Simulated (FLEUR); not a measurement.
# Energy of Rb along an even scaling of the cell

System: Rb (I4/mmm, 1 atom in the cell).
Method: Kohn-Sham DFT of a periodic cell, PBE, all-electron, no spin polarisation (FLEUR MaX-R8.1 (later development tree)).

The 7 runs differ only in the geometry, by an even scaling of the cell at fixed fractional positions. The structure derives from a Materials Project entry.

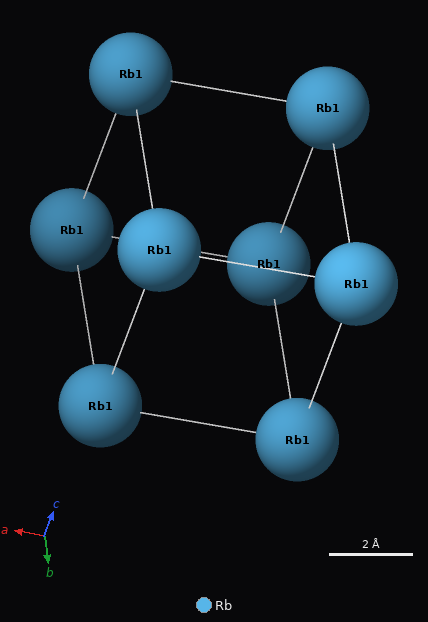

Figure 1. The structure of run 4 (spheres-only view of the cell of the calculation, seen at an oblique angle; atoms are numbered from 1 in the order of the input).

### Input of run 4
```
<?xml version="1.0" encoding="UTF-8" standalone="no"?>
<fleurInput fleurInputVersion="0.39">
   <comment>
      Rb                                                                                                  
   </comment>
   <calculationSetup>
      <cutoffs Kmax="4.1" Gmax="12.7" GmaxXC="12.7" numbands="0"/>
      <scfLoop itmax="60" minDistance="0.00001" maxIterBroyd="15" imix="Anderson" alpha="0.05" precondParam="0.0" spinf="2.0" sdNocoIR="T"/>
      <coreElectrons ctail="T" frcor="F" kcrel="0" coretail_lmax="0"/>
      <xcFunctional name="pbe" relativisticCorrections="F"/>
      <magnetism jspins="1"/>
      <soc l_soc="F" theta="0.0" phi="0.0" spav="F"/>
      <expertModes spex="0" secvar="F"/>
      <geometryOptimization l_f="T" forcealpha="1.0" forcemix="BFGS" epsdisp="0.0005" epsforce="0.0002"/>
      <ldaU l_linMix="F" mixParam="0.05" spinf="1.0"/>
   </calculationSetup>
   <cell>
      <bzIntegration valenceElectrons="9.0" mode="hist" fermiSmearingEnergy="0.00183747">
         <kPointListSelection listName="default-1"/>
         <!-- k-points included here -->
         <xi:include xmlns:xi="http://www.w3.org/2001/XInclude" href="kpts.xml"> </xi:include>
      </bzIntegration>
      <!-- symmetry operations included here -->
      <xi:include xmlns:xi="http://www.w3.org/2001/XInclude" href="sym.xml"> </xi:include>
      <bulkLattice scale="1.0">
         <bravaisMatrix>
            <row-1>   -5.5832182501171266     5.5832182501171266     5.1605495081747446</row-1>
            <row-2>    5.5832182501171266    -5.5832182501171266     5.1605495081747446</row-2>
            <row-3>    5.5832182501171266     5.5832182501171266    -5.1605495081747446</row-3>
         </bravaisMatrix>
      </bulkLattice>
   </cell>
   <atomSpecies>
      <species name="Rubidium (Rb)" element="Rb" atomicNumber="37">
         <mtSphere radius="2.66" gridPoints="879" logIncrement="0.014"/>
         <atomicCutoffs lmax="11" lnonsphr="8"/>
         <electronConfig flipSpins="F">
            <coreConfig>(1s1/2) (2s1/2) (2p1/2) (2p3/2) (3s1/2) (3p1/2) (3p3/2) (3d3/2) (3d5/2)</coreConfig>
            <valenceConfig>(4s1/2) (4p1/2) (4p3/2) (5s1/2)</valenceConfig>
            <stateOccupation state="(5s1/2)" spinUp="0.500000" spinDown="0.500000"/>
         </electronConfig>
         <energyParameters s="5" p="4" d="4" f="4"/>
         <lo type="SCLO" l="0" n="4" eDeriv="0"/>
         <lo type="HELO" l="1" n="5" eDeriv="0"/>
         <lo type="HELO" l="1" n="5" eDeriv="1"/>
         <lo type="SCLO" l="2" n="4" eDeriv="2"/>
         <lo type="SCLO" l="3" n="4" eDeriv="2"/>
      </species>
   </atomSpecies>
   <atomGroups>
      <atomGroup species="Rubidium (Rb)">
         <relPos label="                   1">.0000000000 .0000000000 .0000000000</relPos>
         <force calculate="T" relaxXYZ="TTT"/>
      </atomGroup>
   </atomGroups>
   <output dos="F" band="F" slice="F">
      <checks vchk="F" cdinf="F"/>
      <bandDOS minEnergy="-.5*Htr" maxEnergy="0.5*Htr" sigma="0.015" storeEVData="T"/>
      <vacuumDOS vacdos="F" integ="F" star="F" nstars="0" locx1="0.0" locy1="0.0" locx2="0.0" locy2="0.0" nstm="0" tworkf="0.0"/>
      <unfoldingBand unfoldBand="F" supercellX="1" supercellY="1" supercellZ="1"/>
      <plotting iplot="0" polar="F">
         <plot TwoD="T" vec1="  1.0  0.0  0.0" vec2="  0.0  1.0  0.0" vec3="  0.0  0.0  1.0" zero="  0.0  0.0  0.0" file="plot"/>
      </plotting>
      <chargeDensitySlicing numkpt="0" minEigenval="0.0" maxEigenval="0.0" nnne="0" pallst="F"/>
      <specialOutput eonly="F"/>
      <moessbauerParams electricFieldGradient="T" isomerShift="T" coreHyperfine="T" valenceHyperfine="T"/>
      <magneticCircularDichroism mcd="F" energyLo="-10.0" energyUp="0.0"/>
   </output>
  <!-- We include the file relax.xml here to enable relaxations (see documentation) -->
  <xi:include xmlns:xi="http://www.w3.org/2001/XInclude" href="relax.xml"> <xi:fallback/> </xi:include>
</fleurInput>
```

Command:
```bash
inpgen -f crystal.txt -profile fastHighL; fleur_MPI
```

Run 6 has the same physical settings and fractional positions; its lattice vectors (Å) are:
```
  -2.993391    2.993391    2.766781
   2.993391   -2.993391    2.766781
   2.993391    2.993391   -2.766781
```

### Results, with one run withheld

| run | volume per atom (Å³) | free energy per atom, from the lowest run given (meV) |
| --- | --- | --- |
| 1 | 89.631 | 0.12 |
| 2 | 91.538 | 0.00 |
| 3 | 93.445 | 0.55 |
| 4 | 95.352 | 1.71 |
| 5 | 97.259 | 3.41 |
| 6 | 99.166 | ? |
| 7 | 101.073 | 8.28 |

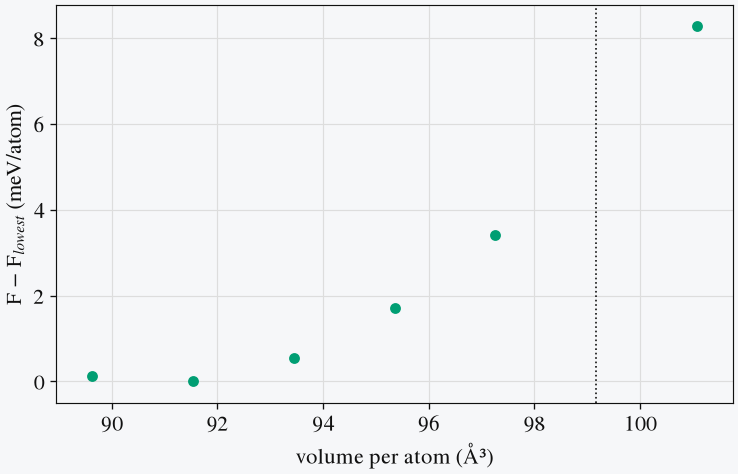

Figure 2. Free energy per atom of the runs given; the dotted line marks run 6.

Estimate the energy of run 6 from the others.

A cubic polynomial in V^(−2/3) (the Birch–Murnaghan form), fitted to the 6 runs given, misses them by under 0.01 meV per atom. With x = V^(−2/3) − 0.04817 Å⁻², it reads F = 1.1741 − 1876.6 x + 7.3068e+05 x² − 2.7863e+06 x³ (meV per atom). At run 6 it gives 5.62 meV per atom, and the run itself gives 5.62. The fit has its minimum at 90.901 Å³ per atom, where V d²F/dV² gives 2.76 GPa. Cell shape and fractional positions are held, so this is the stiffness under even scaling; the relaxed bulk modulus wasn't computed.

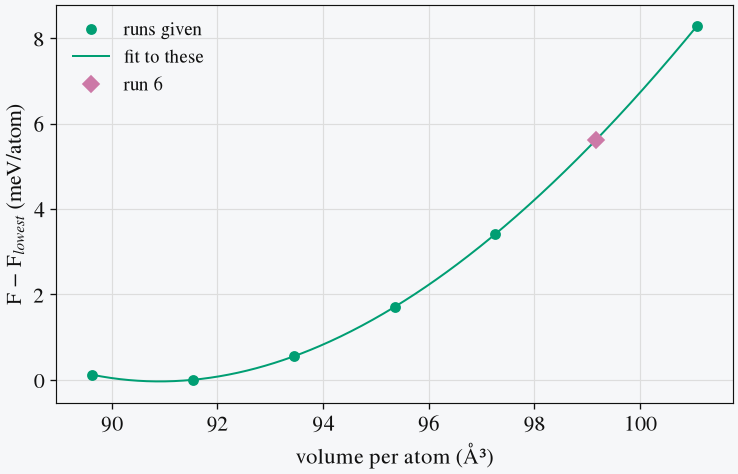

Figure 3. The fit and the withheld run.

### Output (run 6)
```
Welcome to FLEUR        (www.flapw.de)
      MaX-Release 8.1          (www.max-centre.eu)

 ========== k-point set info ==========
 Selected k-point list: default-1
 k-point list type: mesh
 7 x 7 x 7
 Number of k points: 40

 ------------Calculation Setup---------------------------
 Number of MPI-tasks      :            1
 Number of PE/node        :            1
 Number of OMP-threads    :            1
 Most efficient MPI parallelization for:
           1           2           4           5           8          10          20          40
 Additional eigenvalue parallelization possible
 Number of basis functions:          838
 Approximate size of matrices (H+S) per k-point:         0.010 GB
 --------------------------------------------------------

 Iteration:     1   Distance:       0.76377004 me/bohr^3

 Iteration:     2   Distance:       0.72251149 me/bohr^3

 Iteration:     3   Distance:       0.29217162 me/bohr^3

 Iteration:     4   Distance:       0.20090030 me/bohr^3

 Iteration:     5   Distance:       0.05832914 me/bohr^3

 Iteration:     6   Distance:       0.02204918 me/bohr^3

 Iteration:     7   Distance:       0.01671352 me/bohr^3

 Iteration:     8   Distance:       0.00128842 me/bohr^3

 Iteration:     9   Distance:       0.00096047 me/bohr^3

 Iteration:    10   Distance:       0.00014456 me/bohr^3

 Iteration:    11   Distance:       0.00000917 me/bohr^3

 ********************************************************************
 Run finished successfully
 Stop message:
   all done
 ********************************************************************
```

Wall-clock times: PBE equation of state (6 runs), 70 s to 1.7 min each; PBE single point, 96 s. They ran on one thread of Arm Neoverse V1. The times give a sense of scale, and aren't a controlled comparison. The hosts were shared with other jobs, which can slow a run.
